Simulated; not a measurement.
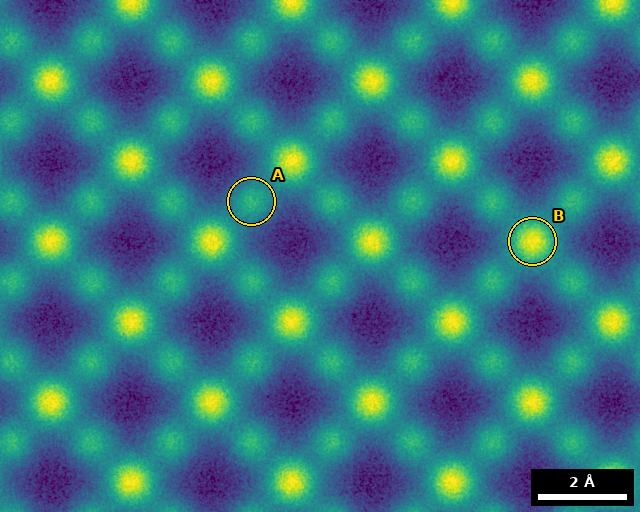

Integrated-DPC-like image of LaNi$_{2}$ (Fd-3m, No. 227) along [001]. Simulated as the projected potential of neutral atoms (B = 0.8 Å²) blurred by a 0.56 Å probe, the thin-sample limit of integrated differential phase contrast. The display is stretched by a gamma of 0.65; percentages refer to the linear signal. Shot noise was added. Model: the input geometry of a calculation.

```cif
data_structure
_symmetry_space_group_name_H-M 'P 1'
_symmetry_Int_Tables_number 1
_cell_length_a 7.3530
_cell_length_b 7.3530
_cell_length_c 7.3530
_cell_angle_alpha 90.000
_cell_angle_beta 90.000
_cell_angle_gamma 90.000
_cell_volume 397.55
loop_
_atom_site_label
_atom_site_type_symbol
_atom_site_fract_x
_atom_site_fract_y
_atom_site_fract_z
_atom_site_occupancy
La1 La 0.50000 0.00000 0.50000 1
La2 La 0.25000 0.25000 0.25000 1
Ni1 Ni 0.12500 0.62500 0.12500 1
Ni2 Ni 0.12500 0.87500 0.37500 1
Ni3 Ni 0.37500 0.87500 0.12500 1
Ni4 Ni 0.37500 0.62500 0.37500 1
La3 La 0.50000 0.50000 0.00000 1
La4 La 0.25000 0.75000 0.75000 1
Ni5 Ni 0.12500 0.12500 0.62500 1
Ni6 Ni 0.12500 0.37500 0.87500 1
Ni7 Ni 0.37500 0.37500 0.62500 1
Ni8 Ni 0.37500 0.12500 0.87500 1
La5 La 0.00000 0.00000 0.00000 1
La6 La 0.75000 0.25000 0.75000 1
Ni9 Ni 0.62500 0.62500 0.62500 1
Ni10 Ni 0.62500 0.87500 0.87500 1
Ni11 Ni 0.87500 0.87500 0.62500 1
Ni12 Ni 0.87500 0.62500 0.87500 1
La7 La 0.00000 0.50000 0.50000 1
La8 La 0.75000 0.75000 0.25000 1
Ni13 Ni 0.62500 0.12500 0.12500 1
Ni14 Ni 0.62500 0.37500 0.37500 1
Ni15 Ni 0.87500 0.37500 0.12500 1
Ni16 Ni 0.87500 0.12500 0.37500 1
```

**Assign the marked columns.**

A: Ni (1 Ni per 7.35 Å along the beam; about 50 % of the brightest peak). B: La (1 La per 7.35 Å along the beam; the brightest kind). Brightness is counted from the darkest point of the image.

The calculation behind this (6 atoms in its input) took 9.6 s (wall time) on 2 threads (processor not recorded). The program was a development build.
